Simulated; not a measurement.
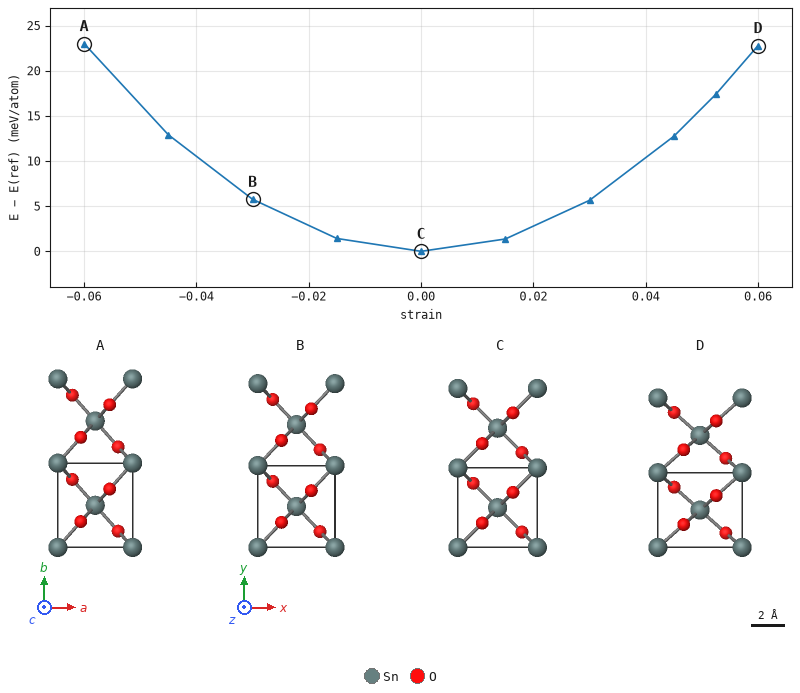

A crystal of SnO2 (Pnnm): the cell is strained along x and oppositely along y, with the atoms kept at their fractional coordinates. x, y and z are the Cartesian axes of the input. The lettered frames are marked on the plot. Style: ball-and-stick. Shown: the cell of the calculation, repeated 1 × 2 × 2 with one cell outlined, along the c axis.

These are results of DFT PBE, scalar-relativistic, plane waves, PAW, not measurements. Settings: plane-wave cutoff 420 eV; k-point mesh 6 × 6 × 8; occupations gaussian; smearing width 0.05 eV; no spin polarisation. Energies (free energies at the smearing named) are counted from the relaxed crystal.

Read off the main features of the energy profile.

Of the computed points the lowest is at the strain 0.00, 0.0 meV/atom. The curvature at zero strain, (1/V) d²E/dε², is about 160 GPa; it is C₁₁ + C₂₂ − 2C₁₂ with clamped ions. The distortion keeps the space group Pnnm. At the strain −0.06 the cell of the drawing goes a 4.827 → 4.537 Å, b 4.828 → 5.118 Å.

Time and hardware: 10 of the runs behind this (PBE single point; inputs of 6 atoms) needed 9.8 to 14 s of wall time each (median 10 s), on one thread of Arm Neoverse V2. The hosts were shared with other jobs. The program was a development build.
